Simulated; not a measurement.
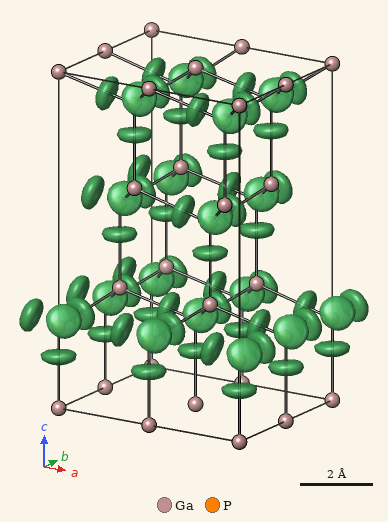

*GaP. Isosurface of the electron localisation function at 0.85 (green), seen slightly off an axis. Core shells and regions of very low density are left out. Sticks mark near contacts.*

Space group R3m; changed on purpose from its base cell (atom 5 (P) moved +0.080 A along Cartesian [1 1 1]); not relaxed (largest force 1.0 eV/Å).

These are results of an electronic-structure code, DFT PBE, scalar-relativistic, plane waves, PAW, not measurements.

Core electrons are frozen (PAW), and the valence fields are smoothed inside the atomic spheres.

Q: Describe the localisation domains.

A: At this value the surface marks out 48 lobes of the valence shell of P pointing towards Ga (polar bonds), counted in one cell of 24 atoms. Regions shared between cells count once.

Values along some short contacts:
Ga–P (2.30 Å): the ELF peaks at about 0.90 in the valence shell of P, 0.9 Å from its nucleus, and is about 0.75 at the midpoint. Ga–P (2.38 Å): the ELF peaks at about 0.90 in the valence shell of P, 0.9 Å from its nucleus, and is about 0.75 at the midpoint.

Cost: the PBE single point behind this (8 atoms in its input) took 29 s (wall time) on one thread of Intel Xeon Platinum 8259CL (Skylake/Cascade Lake), with a peak memory of 0.55 GiB. The host was shared, and the program was a development build.
